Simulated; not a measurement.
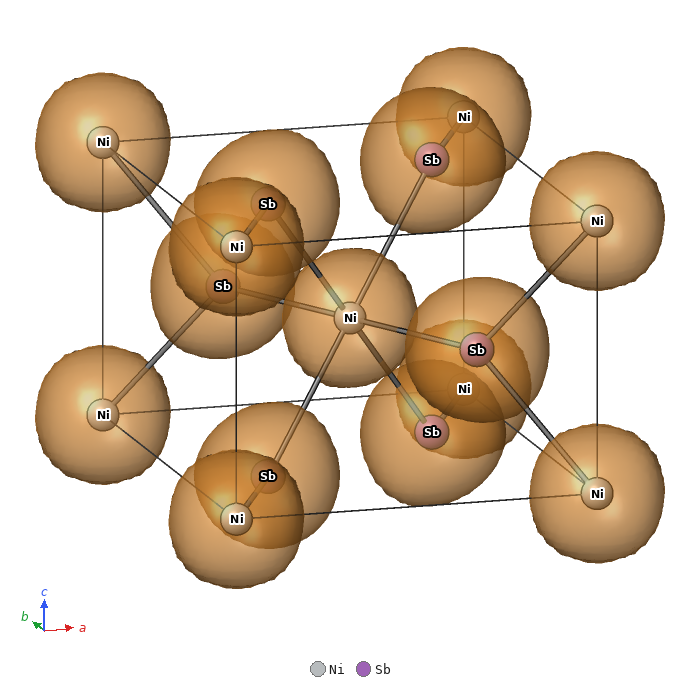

Figure 1: NiSb$_{2}$. Isosurface of the valence charge density (pseudo) at 0.6 e/Å³ (orange), seen slightly off an axis. Sticks mark near contacts.

Space group Pnnm; changed on purpose from its base cell (volume × 0.94, shape and atoms relaxed); computed pressure about 7 GPa in this cell; computed without spin polarisation.

The calculation used DFT PBEsol, scalar-relativistic, plane waves, PAW.

Which contacts does the surface bridge?

Answer. At this value the density breaks into separate islands; it holds about 75 % of the electrons treated as valence (semicore included). It bridges none of the near contacts. It is pinched off along the sampled Ni–Sb (2.46 Å), Sb–Sb (2.83 Å) and Ni–Sb (2.51 Å) contacts. On the grid the lowest density along these lines, outside the cores, is 0.48 e/Å³ (Ni–Sb, 2.46 Å), 0.38 e/Å³ (Sb–Sb, 2.83 Å) and 0.45 e/Å³ (Ni–Sb, 2.51 Å).

Metal or insulator at this level of theory?

Answer. It has no gap at the Fermi level at this level of theory.

Cost: a run of the PBEsol fixed-volume relaxation behind this (6 atoms in its input) needed 4.2 min of wall time on one thread of Arm Neoverse V1, with a peak memory of 0.79 GiB. The host was shared, so the time is rough. The program was a development build.
